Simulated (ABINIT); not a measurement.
## Phonons q calculation of Ag

- system: Ag (1 atom in the cell)
- method: Kohn-Sham DFT of a periodic cell, LDA, JTH PAW LDA v2.0, no spin polarisation (ABINIT 10.8.3)

The structure derives from an entry of the Crystallography Open Database.

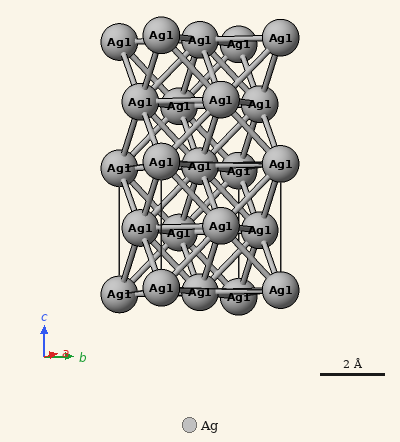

Figure 1. The structure (ball-and-stick view of the cell 4 times as large as that of the calculation, set on its symmetry axes, repeated 1 × 1 × 2, seen at an oblique angle; atoms are numbered from 1 in the order of the input). Near neighbours in the crystal (not all of them lie inside the picture): Ag has 12 Ag at 2.84 Å.

## Input
```
# Datasets
ndtset 2

# Pseudopotentials
pp_dirpath "./"
pseudos "Ag.LDA_PW-JTH.xml"

# Structure
acell 3*1.0 Angstrom
rprim
     0.0000000000     2.0047385600     2.0047385600
     2.0047385600     0.0000000000     2.0047385600
     2.0047385600     2.0047385600     0.0000000000
ntypat 1
znucl 47
natom 1
typat 1
chkprim 0
chksymtnons 0
tolsym 1.0e-6
xred
            0.0            0.0            0.0

# Plane-wave basis
ecut 17.0
pawecutdg 34.0
ecutsm 0.5

# k points
ngkpt 12 12 12
nshiftk 1
shiftk 0.0 0.0 0.0

# Exchange and correlation
ixc 7

# Bands and occupations
nband 14
occopt 7
tsmear 0.1 eV

# SCF cycle
nstep 80

# Output
prteig 0
prtebands 0
prtwf 0
prtden 0
prtpot 0

# Dataset 1: ground state
kptopt1 1
tolvrs1 1.0e-11
prtwf1 1
tolwfr1 1.0e-14
nbdbuf1 4
nline1 6

# Dataset 2: atomic displacements at q = 0.5 0.5 0.5
rfphon2 1
rfatpol2 1 1
rfdir2 1 1 1
getwfk2 1
kptopt2 3
nqpt2 1
qpt2 1/2 1/2 1/2
tolvrs2 1.0e-8
```

Hardware: 1 thread of Arm Neoverse V1, 24 GiB of memory available, shared host.

Run as:
```bash
abinit run.abi > log 2>&1
```

## The program's output
```
.Version 10.8.3 of ABINIT
 DATASET    1 : space group Fm -3 m (#225); Bravais cF (face-center cubic)
================================================================================
 Values of the parameters that define the memory need for DATASET  1.
     intxc =       0    ionmov =       0      iscf =      17    lmnmax =      18
     lnmax =       6     mgfft =      20  mpssoang =       3    mqgrid =    3001
     natom =       1  nloc_mem =       2    nspden =       1   nspinor =       1
    nsppol =       1      nsym =      48    n1xccc =       1    ntypat =       1
    occopt =       7   xclevel =       1
       mpw =         380          nfft =        8000          nkpt =          72
 PAW method is used; the additional fine FFT grid is defined by:
   mgfftf=        30    nfftf =     27000
================================================================================
================================================================================

 DATASET    2 : space group Fm -3 m (#225); Bravais cF (face-center cubic)
================================================================================
 Values of the parameters that define the memory need for DATASET  2 (RF).
     intxc =       0      iscf =       7    lmnmax =      18     lnmax =       6
     mgfft =      24  mpssoang =       3    mqgrid =    3001     natom =       1
  nloc_mem =       2    nspden =       1   nspinor =       1    nsppol =       1
      nsym =      48    n1xccc =       1    ntypat =       1    occopt =       7
   xclevel =       1
      nfft =       13824          nkpt =        1728
================================================================================
================================================================================

--------------------------------------------------------------------------------
------------- Echo of variables that govern the present computation ------------
--------------------------------------------------------------------------------
 -outvars: echo values of preprocessed input variables --------
            acell      1.8897261259E+00  1.8897261259E+00  1.8897261259E+00 Bohr
              amu      1.07868200E+02
          chkprim           0
      chksymtnons           0
             ecut      1.70000000E+01 Hartree
           ecutsm      5.00000000E-01 Hartree
           getwfk1          0
           getwfk2          1
             iscf1         17
             iscf2          7
                       outvar_i_n : Printing only first  50 k-points.
              ixc           7
           jdtset        1    2
                       outvar_i_n : Printing only first  50 k-points.
           kptopt1          1
           kptopt2          3
         kptrlatt       12    0    0      0   12    0      0    0   12
          kptrlen      6.42913959E+01
            natom           1
            nband1         14
            nband2         14
           nbdbuf1          4
           nbdbuf2          2
           ndtset           2
            ngfft1         20      20      20
            ngfft2         24      24      24
          ngfftdg          30      30      30
             nkpt1         72
             nkpt2       1728
            nline1          6
            nline2          4
             nqpt1          0
             nqpt2          1
            nstep          80
             nsym          48
           ntypat           1
                       prtocc : prtvol=0, do not print more k-points.
                       prtocc : prtvol=0, do not print more k-points.
           occopt           7
        optdriver1          0
        optdriver2          1
        pawecutdg      3.40000000E+01 Hartree
           prtden           0
        prtebands           0
           prteig           0
            prtwf1          1
            prtwf2          0
              qpt1     0.00000000E+00  0.00000000E+00  0.00000000E+00
              qpt2     5.00000000E-01  5.00000000E-01  5.00000000E-01
           rfphon1          0
           rfphon2          1
            rprim      0.0000000000E+00  2.0047385600E+00  2.0047385600E+00
                       2.0047385600E+00  0.0000000000E+00  2.0047385600E+00
                       2.0047385600E+00  2.0047385600E+00  0.0000000000E+00
          spgroup         225
           tolsym      1.00000000E-06
           tolvrs1     1.00000000E-11
           tolvrs2     1.00000000E-08
           tolwfr1     1.00000000E-14
           tolwfr2     0.00000000E+00
           tsmear      3.67493222E-03 Hartree
            typat      1
           useylm           1
                       outvars : Printing only first  50 k-points.
            znucl       47.00000

================================================================================

 chkinp: Checking input parameters for consistency, jdtset=   1.

 chkinp: Checking input parameters for consistency, jdtset=   2.

================================================================================
== DATASET  1 ==================================================================

--- !DatasetInfo
iteration_state: {dtset: 1, }
dimensions: {natom: 1, nkpt: 72, mband: 14, nsppol: 1, nspinor: 1, nspden: 1, mpw: 380, }
cutoff_energies: {ecut:  17.0, pawecutdg:  34.0, }
electrons: {nelect:   1.10000000E+01, charge:   0.00000000E+00, occopt:   7.00000000E+00, tsmear:   3.67493222E-03, }
meta: {optdriver: 0, ionmov: 0, optcell: 0, iscf: 17, paral_kgb: 0, }
...

 Exchange-correlation functional for the present dataset will be:
  LDA: Perdew-Wang 92 LSD fit to Ceperley-Alder data - ixc=7
  J.P.Perdew and Y.Wang, PRB 45, 13244 (1992)

 Real(R)+Recip(G) space primitive vectors, cartesian coordinates (Bohr,Bohr^-1):
 R(1)=  0.0000000  3.7884068  3.7884068  G(1)= -0.1319816  0.1319816  0.1319816
 R(2)=  3.7884068  0.0000000  3.7884068  G(2)=  0.1319816 -0.1319816  0.1319816
 R(3)=  3.7884068  3.7884068  0.0000000  G(3)=  0.1319816  0.1319816 -0.1319816
 Unit cell volume ucvol=  1.0874263E+02 bohr^3
 Angles (23,13,12)=  6.00000000E+01  6.00000000E+01  6.00000000E+01 degrees

 Coarse grid specifications (used for wave-functions):

 getcut: wavevector=  0.0000  0.0000  0.0000  ngfft=  20  20  20
         ecut(hartree)=     17.000   => boxcut(ratio)=   2.01126

 Fine grid specifications (used for densities):

 getcut: wavevector=  0.0000  0.0000  0.0000  ngfft=  30  30  30
         ecut(hartree)=     34.000   => boxcut(ratio)=   2.13564

--- Pseudopotential description ------------------------------------------------
- pspini: atom type   1  psp file is ./Ag.LDA_PW-JTH.xml
 Pseudopotential format is: paw10
 basis_size (lnmax)=  6 (lmn_size= 18), orbitals=   0   0   1   1   2   2
 Spheres core radius: rc_sph= 2.51516130
 Shapefunction is BESSEL type: shapef(r,l)=aa(1,l)*jl(q(1,l)*r)+aa(2,l)*jl(q(2,l)*r)
 Radius for shape functions =  2.20290272
 Compensation charge density is not taken into account in XC energy/potential

   4.37628162E+02                                ecore*ucvol(ha*bohr**3)
--------------------------------------------------------------------------------

================================================================================

--- !BeginCycle
iteration_state: {dtset: 1, }
solver: {iscf: 17, nstep: 80, nline: 6, wfoptalg: 10, }
tolerances: {tolwfr: 1.00E-14, tolvrs: 1.00E-11, }
...

     iter   Etot(hartree)      deltaE(h)  residm     nres2
 ETOT  1  -38.247375532228    -3.825E+01 1.231E+00 4.765E+00
 ETOT  2  -38.347555432834    -1.002E-01 5.563E-05 8.628E-01
 ETOT  3  -38.343830442377     3.725E-03 4.223E-04 7.808E-03
 ETOT  4  -38.343768372648     6.207E-05 2.329E-06 1.402E-03
 ETOT  5  -38.343763258465     5.114E-06 1.156E-06 1.318E-04
 ETOT  6  -38.343762886205     3.723E-07 4.659E-08 8.453E-07
 ETOT  7  -38.343762884305     1.900E-09 2.332E-10 8.915E-09
 ETOT  8  -38.343762884312    -7.070E-12 1.647E-11 1.169E-08
 ETOT  9  -38.343762884268     4.409E-11 5.317E-12 3.945E-11
 ETOT 10  -38.343762884268    -8.527E-14 1.404E-14 2.856E-13
 ETOT 11  -38.343762884268     7.105E-15 9.478E-15 3.612E-14

 At SCF step   11  max residual=  9.48E-15 < tolwfr=  1.00E-14 AND nres2   =  3.61E-14 < tolvrs=  1.00E-11 =>converged.

 Cartesian components of stress tensor (hartree/bohr^3)
  sigma(1 1)=  2.34084185E-05  sigma(3 2)=  0.00000000E+00
  sigma(2 2)=  2.34084185E-05  sigma(3 1)=  0.00000000E+00
  sigma(3 3)=  2.34084185E-05  sigma(2 1)=  0.00000000E+00

--- !ResultsGS
iteration_state: {dtset: 1, }
comment   : Summary of ground state results
lattice_vectors:
- [  0.0000000,   3.7884068,   3.7884068, ]
- [  3.7884068,   0.0000000,   3.7884068, ]
- [  3.7884068,   3.7884068,   0.0000000, ]
lattice_lengths: [   5.35762,    5.35762,    5.35762, ]
lattice_angles: [ 60.000,  60.000,  60.000, ] # degrees, (23, 13, 12)
lattice_volume:   1.0874263E+02
convergence: {deltae:  7.105E-15, res2:  3.612E-14, residm:  9.478E-15, diffor: null, }
etotal    :  -3.83437629E+01
entropy   :   0.00000000E+00
fermie    :   1.49063543E-01
cartesian_stress_tensor: # hartree/bohr^3
- [  2.34084185E-05,   0.00000000E+00,   0.00000000E+00, ]
- [  0.00000000E+00,   2.34084185E-05,   0.00000000E+00, ]
- [  0.00000000E+00,   0.00000000E+00,   2.34084185E-05, ]
pressure_GPa:  -6.8870E-01
xred      :
- [  0.0000E+00,   0.0000E+00,   0.0000E+00, Ag]
cartesian_forces: # hartree/bohr
- [ -0.00000000E+00,  -0.00000000E+00,  -0.00000000E+00, ]
force_length_stats: {min:   0.00000000E+00, max:   0.00000000E+00, mean:   0.00000000E+00, }
...

 Integrated electronic density in atomic spheres:
 ------------------------------------------------
 Atom  Sphere_radius  Integrated_density
    1        2.51516          9.86694490

================================================================================

 ----iterations are completed or convergence reached----

 Mean square residual over all n,k,spin=   11.079E-16; max=  94.780E-16
 reduced coordinates (array xred) for    1 atoms
       0.000000000000      0.000000000000      0.000000000000
 rms dE/dt=  0.0000E+00; max dE/dt=  0.0000E+00; dE/dt below (all hartree)
    1       0.000000000000      0.000000000000      0.000000000000

 cartesian coordinates (angstrom) at end:
    1      0.00000000000000     0.00000000000000     0.00000000000000

 cartesian forces (hartree/bohr) at end:
    1     -0.00000000000000    -0.00000000000000    -0.00000000000000
 frms,max,avg= 0.0000000E+00 0.0000000E+00   0.000E+00  0.000E+00  0.000E+00 h/b

 cartesian forces (eV/Angstrom) at end:
    1     -0.00000000000000    -0.00000000000000    -0.00000000000000
 frms,max,avg= 0.0000000E+00 0.0000000E+00   0.000E+00  0.000E+00  0.000E+00 e/A
 length scales=  1.889726125908  1.889726125908  1.889726125908 bohr
              =  1.000000000000  1.000000000000  1.000000000000 angstroms
 Fermi (or HOMO) energy (hartree) =   0.14906   Average Vxc (hartree)=  -0.47940
 Eigenvalues (hartree) for nkpt=  72  k points:
 kpt#   1, nband= 14, wtk=  0.00058, kpt=  0.0000  0.0000  0.0000 (reduced coord)
  -0.15210   -0.03054   -0.03054   -0.03054    0.01225    0.01225    0.77337    0.90828
   0.90828    0.90828    1.07793    1.12490    1.12490    1.12490
      occupation numbers for kpt#   1
   2.00000    2.00000    2.00000    2.00000    2.00000    2.00000    0.00000    0.00000
   0.00000    0.00000    0.00000    0.00000    0.00000    0.00000
 prteigrs : prtvol=0 or 1, do not print more k-points.

--- !EnergyTerms
iteration_state     : {dtset: 1, }
comment             : Components of total free energy in Hartree
kinetic             :  1.01071488160652E+01
hartree             :  5.66770439787350E+00
xc                  : -1.21749207197688E+01
Ewald energy        : -3.66096050070654E+01
psp_core            :  4.02443977599370E+00
local_psp           : -1.47583809399901E+01
PAW spherical_terms :  5.39991037032460E+00
internal            : -3.83437033065673E+01
'-kT*entropy'       : -5.96218737228944E-05
total_energy        : -3.83437629284411E+01
total_energy_eV     : -1.04338694317014E+03
...

--- !EnergyTermsDC
iteration_state     : {dtset: 1, }
comment             : '"Double-counting" decomposition of free energy'
band_energy         : -1.35031227854638E-01
Ewald energy        : -3.66096050070654E+01
psp_core            :  4.02443977599370E+00
xc_dc               : -1.38445996069586E+01
PAW spherical_terms :  8.22109280349027E+00
internal            : -3.83437032623947E+01
'-kT*entropy'       : -5.96218737228944E-05
total_energy_dc     : -3.83437628842684E+01
total_energy_dc_eV  : -1.04338694196814E+03
...

--- !EnergyTermsWithPAWCore
iteration_state     : {dtset: 1, }
comment             : 'Components of total free energy, including PAW core contributions'
Total energy        : -5.31127293760029E+03
Total energy DC     : -5.31127293755611E+03
Total energy (eV)   : -1.44527099362868E+05
Total energy DC (eV): -1.44527099361666E+05
...

 Cartesian components of stress tensor (hartree/bohr^3)
  sigma(1 1)=  2.34084185E-05  sigma(3 2)=  0.00000000E+00
  sigma(2 2)=  2.34084185E-05  sigma(3 1)=  0.00000000E+00
  sigma(3 3)=  2.34084185E-05  sigma(2 1)=  0.00000000E+00

-Cartesian components of stress tensor (GPa)         [Pressure= -6.8870E-01 GPa]
- sigma(1 1)=  6.88699449E-01  sigma(3 2)=  0.00000000E+00
- sigma(2 2)=  6.88699449E-01  sigma(3 1)=  0.00000000E+00
- sigma(3 3)=  6.88699449E-01  sigma(2 1)=  0.00000000E+00

================================================================================
== DATASET  2 ==================================================================

--- !DatasetInfo
iteration_state: {dtset: 2, }
dimensions: {natom: 1, nkpt: 1728, mband: 14, nsppol: 1, nspinor: 1, nspden: 1, mpw: 380, }
cutoff_energies: {ecut:  17.0, pawecutdg:  34.0, }
electrons: {nelect:   1.10000000E+01, charge:   0.00000000E+00, occopt:   7.00000000E+00, tsmear:   3.67493222E-03, }
meta: {optdriver: 1, rfphon: 1, }
...

 mkfilename : getwfk/=0, take file _WFK from output of DATASET   1.

 Exchange-correlation functional for the present dataset will be:
  LDA: Perdew-Wang 92 LSD fit to Ceperley-Alder data - ixc=7
  J.P.Perdew and Y.Wang, PRB 45, 13244 (1992)

 Real(R)+Recip(G) space primitive vectors, cartesian coordinates (Bohr,Bohr^-1):
 R(1)=  0.0000000  3.7884068  3.7884068  G(1)= -0.1319816  0.1319816  0.1319816
 R(2)=  3.7884068  0.0000000  3.7884068  G(2)=  0.1319816 -0.1319816  0.1319816
 R(3)=  3.7884068  3.7884068  0.0000000  G(3)=  0.1319816  0.1319816 -0.1319816
 Unit cell volume ucvol=  1.0874263E+02 bohr^3
 Angles (23,13,12)=  6.00000000E+01  6.00000000E+01  6.00000000E+01 degrees
 setup1 : take into account q-point for computing boxcut.

 Coarse grid specifications (used for wave-functions):

 getcut: wavevector=  0.5000  0.5000  0.5000  ngfft=  24  24  24
         ecut(hartree)=     17.000   => boxcut(ratio)=   2.31404

 getcut : COMMENT -
  Note that boxcut > 2.2 ; recall that boxcut=Gcut(box)/Gcut(sphere) = 2
  is sufficient for exact treatment of convolution.
  Such a large boxcut is a waste : you could raise ecut
  e.g. ecut=   22.757917 Hartrees makes boxcut=2

 Fine grid specifications (used for densities):

 getcut: wavevector=  0.5000  0.5000  0.5000  ngfft=  30  30  30
         ecut(hartree)=     34.000   => boxcut(ratio)=   2.06277
--------------------------------------------------------------------------------

 ==>  initialize data related to q vector <==

 The list of irreducible perturbations for this q vector is:
    1)    idir= 1    ipert=   1

================================================================================

 The perturbation idir=   2  ipert=   1 is
 symmetric of a previously calculated perturbation.
 So, its SCF calculation is not needed.

 The perturbation idir=   3  ipert=   1 is
 symmetric of a previously calculated perturbation.
 So, its SCF calculation is not needed.

--------------------------------------------------------------------------------
 Perturbation wavevector (in red.coord.)   0.500000  0.500000  0.500000
 Perturbation : displacement of atom   1   along direction   1
 Found     2 symmetries that leave the perturbation invariant.
 symkpt : the number of k-points, thanks to the symmetries,
 is reduced to   936 .

--------------------------------------------------------------------------------

--------------------------------------------------------------------------------

 dfpt_looppert : total number of electrons, from k and k+q
  fully or partially occupied states are    1.100000E+01 and    1.100000E+01.
 Initialisation of the first-order wave-functions :
  ireadwf=   0

--- !BeginCycle
iteration_state: {dtset: 2, }
solver: {iscf: 7, nstep: 80, nline: 4, wfoptalg: 10, }
tolerances: {tolvrs: 1.00E-08, }
...

     iter   2DEtotal(Ha)        deltaE(Ha) residm    vres2
-ETOT  1   1801.1640360982      9.742E+02 1.816E+01 1.427E+07
 ETOT  2   101.70721662697     -1.699E+03 8.809E+00 7.877E+05
 ETOT  3   3.2222531125330     -9.848E+01 1.979E+00 1.168E+03
 ETOT  4   3.0218987206396     -2.004E-01 1.446E-02 2.061E+02
 ETOT  5   2.9994963072426     -2.240E-02 5.076E-03 1.943E+01
 ETOT  6   2.9971110932337     -2.385E-03 5.437E-05 2.837E-01
 ETOT  7   2.9970714104201     -3.968E-05 9.017E-07 1.404E-02
 ETOT  8   2.9970696621198     -1.748E-06 4.150E-08 1.032E-03
 ETOT  9   2.9970695233155     -1.388E-07 1.891E-09 1.183E-05
 ETOT 10   2.9970695227711     -5.444E-10 6.663E-12 8.791E-06
 ETOT 11   2.9970695214863     -1.285E-09 1.214E-11 5.607E-07
 ETOT 12   2.9970695214285     -5.764E-11 1.342E-12 3.992E-10

 At SCF step   12       vres2   =  3.99E-10 < tolvrs=  1.00E-08 =>converged.
================================================================================

 ----iterations are completed or convergence reached----

 Mean square residual over all n,k,spin=   44.955E-16; max=  13.422E-13

 2DEtotal=    0.2997069521E+01 Ha. Also 2DEtotal=    0.815544163537E+02 eV
    (2DErelax=   -8.2392130056E+02 Ha. 2DEnonrelax=    8.2691837008E+02 Ha)
    (  non-var. 2DEtotal :    2.9971212991E+00 Ha)

================================================================================

 ---- first-order wavefunction calculations are completed ----

 ==> Compute Derivative Database <==

  Dynamical matrix, in cartesian coordinates,
   if specified in the inputs, asr has been imposed
     j1       j2             matrix element
  dir pert dir pert     real part    imaginary part

   1    1   1    1         0.0656621223         0.0000002375
   1    1   2    1         0.0387524471        -0.0000002375
   1    1   3    1         0.0387524471        -0.0000002375

   2    1   1    1         0.0387524471        -0.0000002375
   2    1   2    1         0.0656621223         0.0000002375
   2    1   3    1         0.0387524471        -0.0000002375

   3    1   1    1         0.0387524471        -0.0000002375
   3    1   2    1         0.0387524471        -0.0000002375
   3    1   3    1         0.0656621223         0.0000002375

  Phonon wavevector (reduced coordinates) :  0.50000  0.50000  0.50000
 Phonon energies in Hartree :
   3.699367E-04  3.699367E-04  8.532862E-04
 Phonon frequencies in cm-1    :
   8.119173E+01  8.119173E+01  1.872747E+02

== END DATASET(S) ==============================================================
================================================================================

 -outvars: echo values of variables after computation  --------
            acell      1.8897261259E+00  1.8897261259E+00  1.8897261259E+00 Bohr
           etotal1    -3.8343762884E+01
           etotal2     2.9970695214E+00
            fcart1    -0.0000000000E+00 -0.0000000000E+00 -0.0000000000E+00
            fcart2     0.0000000000E+00  0.0000000000E+00  0.0000000000E+00
            rprim      0.0000000000E+00  2.0047385600E+00  2.0047385600E+00
                       2.0047385600E+00  0.0000000000E+00  2.0047385600E+00
                       2.0047385600E+00  2.0047385600E+00  0.0000000000E+00
           strten1     2.3408418472E-05  2.3408418472E-05  2.3408418472E-05
                       0.0000000000E+00  0.0000000000E+00  0.0000000000E+00
           strten2     0.0000000000E+00  0.0000000000E+00  0.0000000000E+00
                       0.0000000000E+00  0.0000000000E+00  0.0000000000E+00
 Calculation completed.
```

## Results in brief

```csv
quantity,value
outcome,converged
space group (tolerance 0.01 Å),Fm-3m (225)
electrons treated,11
free energy,−1043.3869 eV
Fermi energy,4.056 eV
gap on the k-point mesh,none (metallic)
pressure,−0.69 GPa
largest force (length of the vector),under 0.001 eV/Å
wall time,3.4 min
peak memory,0.83 GiB
```

## Notes

Also noted for this run: chneut/=0 not allowed with q/=0 => chneut reset to 0 locally; asr/=0 not allowed with q/=0 => asr reset to 0 locally.
